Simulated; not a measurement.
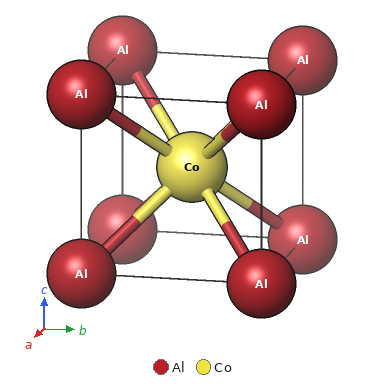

System: AlCo, space group Pm-3m (No. 221). The picture shows the cell.

The given structure:
```yaml
crystal:
  lattice:
    - [2.81940, 0.00000, 0.00000]
    - [0.00000, 2.81940, 0.00000]
    - [0.00000, 0.00000, 2.81940]
  atoms:
    - { symbol: Al, position: [0.00000, 0.00000, 0.00000] }
    - { symbol: Co, position: [0.50000, 0.50000, 0.50000] }
```

Method: one atom of a crystal moved over a plane, all else fixed, by plane-wave density functional theory with PAW datasets, free energies less that of the undisturbed cell. Level: PBE, collinear spin.

wave cutoff 420 eV; k mesh 16×16×16; occupations Gaussian; smearing width 0.15 eV; k shift (0, 0, 0) (mesh steps); start as given; moved atom 2; direction 1 (0.7071, 0.7071, 0) (Cartesian unit vector); direction 2 (0, 0, 1) (Cartesian unit vector).

Describe the result: the map of the energy change over displacement d2 and displacement d1. The grid: displacement d2 −0.2, −0.1, 0, 0.1, 0.2 Å; displacement d1 −0.2, −0.1, 0, 0.1, 0.2 Å.

At the origin the energy is lower than all eight neighbouring grid points, so a minimum lies at or close to the given structure. The energy change is least, 0.0000 eV/cell, at displacement d2 of 0 Å and displacement d1 of 0 Å, and largest, 0.3532 eV/cell, at displacement d2 of −0.2 Å and displacement d1 of −0.2 Å (and at equivalent points).

Energy change (eV/cell); rows displacement d1 (Å), columns displacement d2 (Å):
```tsv
	-0.2	-0.1	0	0.1	0.2
-0.2	0.3532	0.2149	0.1687	0.2149	0.3532
-0.1	0.2099	0.0835	0.0413	0.0835	0.2099
0	0.1636	0.0410	0.0000	0.0410	0.1636
0.1	0.2099	0.0835	0.0413	0.0835	0.2099
0.2	0.3532	0.2149	0.1687	0.2149	0.3532
```

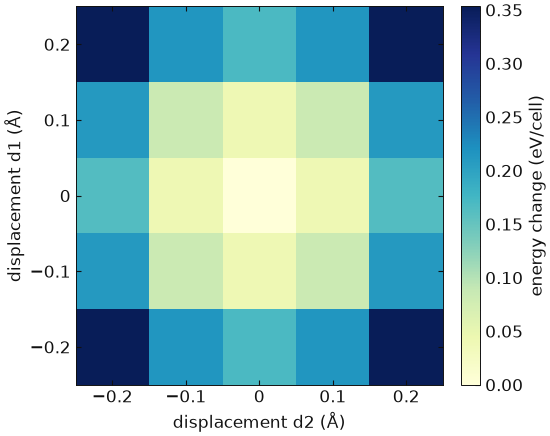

Keep in mind: reference crystal is not relaxed; state may not be the lowest.

Cost: 9 of the runs behind this (PBE single point; inputs of 2 atoms) took 13 to 53 s of wall time each (median 30 s), on one thread of AMD EPYC 9R45 (Zen 5) or Arm Neoverse V2. Launch command: `dft run input.yaml --threads 1 --pin off --max-ram 2560MiB --backend cpu --events-out ev --progress --plain --runs-dir out`. The hosts were shared, so the times are rough. The program was a development build.
